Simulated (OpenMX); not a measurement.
**A series of single points on ScAl**

System: ScAl (2 atoms in the cell).
Method: Kohn-Sham DFT of a periodic cell, PBE, OpenMX 2013 PBE set, no spin polarisation (OpenMX 3.8.5).

The 7 runs differ only in the geometry, by an even scaling of the cell at fixed fractional positions. The structure derives from a Materials Project entry.

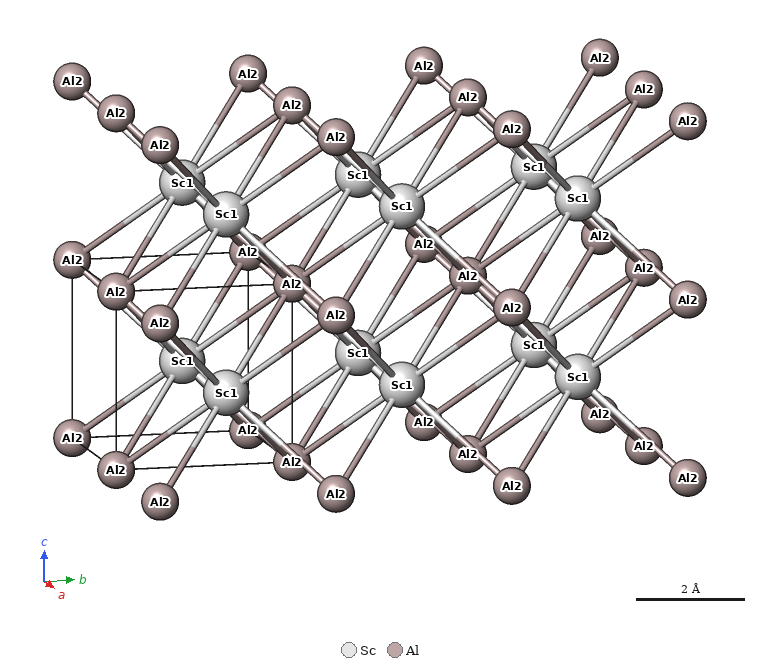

Figure 1. The structure of run 4 (ball-and-stick view of the cell of the calculation, repeated 2 × 3 × 2, seen slightly off an axis; atoms are numbered from 1 in the order of the input).

**Input of run 4**
```
System.CurrrentDirectory             ./
System.Name                          ScAl
DATA.PATH                            ./DFT_DATA13
level.of.stdout                      1
level.of.fileout                     0
Species.Number                       2
<Definition.of.Atomic.Species
  Sc  Sc7.0-s3p2d2           Sc_PBE13
  Al  Al7.0-s2p2d1           Al_PBE13
Definition.of.Atomic.Species>

Atoms.Number                         2
Atoms.SpeciesAndCoordinates.Unit     FRAC
<Atoms.SpeciesAndCoordinates
    1  Sc    0.5000000000    0.5000000000    0.5000000000   5.500  5.500
    2  Al    0.0000000000    0.0000000000    0.0000000000   1.500  1.500
Atoms.SpeciesAndCoordinates>

Atoms.UnitVectors.Unit               Ang
<Atoms.UnitVectors
     3.3703489700    0.0000000000    0.0000000000
     0.0000000000    3.3703489700    0.0000000000
     0.0000000000    0.0000000000    3.3703489700
Atoms.UnitVectors>

scf.XcType                           GGA-PBE
scf.SpinPolarization                 off
scf.ElectronicTemperature            580.226
scf.energycutoff                     400.0
scf.maxIter                          100
scf.EigenvalueSolver                 band
scf.Kgrid                            9 9 9
scf.Mixing.Type                      rmm-diisk
scf.Init.Mixing.Weight               0.05
scf.Min.Mixing.Weight                0.001
scf.Max.Mixing.Weight                0.3
scf.Mixing.History                   25
scf.Mixing.StartPulay                8
scf.criterion                        1.0e-8
scf.stress.tensor                    on
MD.Type                              nomd
```

Command:
```bash
openmx ScAl.dat -nt 1 > ScAl.std
```

Run 3 has the same physical settings and fractional positions; its lattice vectors (Å) are:
```
   3.347728    0.000000    0.000000
   0.000000    3.347728    0.000000
   0.000000    0.000000    3.347728
```

**Results, with one run withheld**

| run | volume per atom (Å³) | free energy per atom, from the lowest run given (meV) |
| --- | --- | --- |
| 1 | 17.994 | 23.56 |
| 2 | 18.377 | 11.38 |
| 3 | 18.759 | ? |
| 4 | 19.142 | 0.00 |
| 5 | 19.525 | 0.11 |
| 6 | 19.908 | 3.36 |
| 7 | 20.291 | 9.45 |

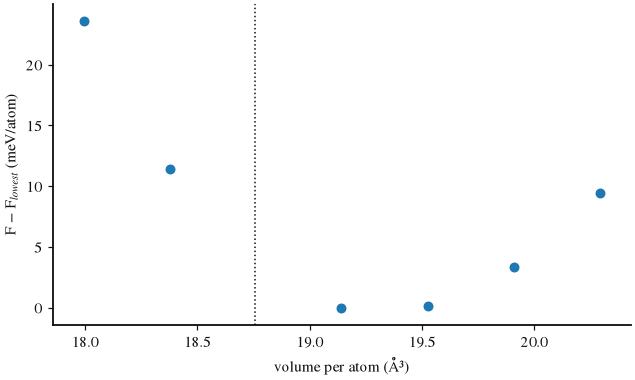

Figure 2. Free energy per atom of the runs given; the dotted line marks run 3.

What should run 3 give?

A cubic polynomial in V^(−2/3) (the Birch–Murnaghan form), fitted to the 6 runs given, misses them by at most 0.07 meV per atom. With x = V^(−2/3) − 0.13957 Å⁻², it reads F = −0.082602 + 746.39 x + 5.125e+05 x² + 1.4502e+06 x³ (meV per atom). At run 3 it gives 3.68 meV per atom, and the run itself gives 3.68. The fit has its minimum at 19.330 Å³ per atom, where V d²F/dV² gives 72.3 GPa: the bulk modulus at this level, since symmetry fixes the shape and the positions.

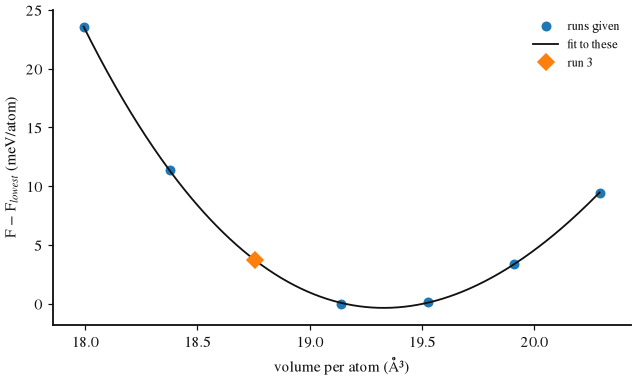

Figure 3. The fit and the withheld run.

**Some lines of the output (run 3)**
```
[...]
  Cell_Volume =    253.190376592535 (Bohr^3)
        Total energy (Hartree) at MD = 1
   kloop=0
   kloop=1
   kloop=364
```

Notes: With a small basis of atomic orbitals these values can differ much from converged plane-wave results.

Time and hardware: 7 timed runs behind this (PBE single point; inputs of 2 atoms) took 76 s to 2.2 min of wall time each (median 94 s), on one thread of Intel Xeon Platinum 8488C (Sapphire Rapids). The hosts were shared, so the times are rough.
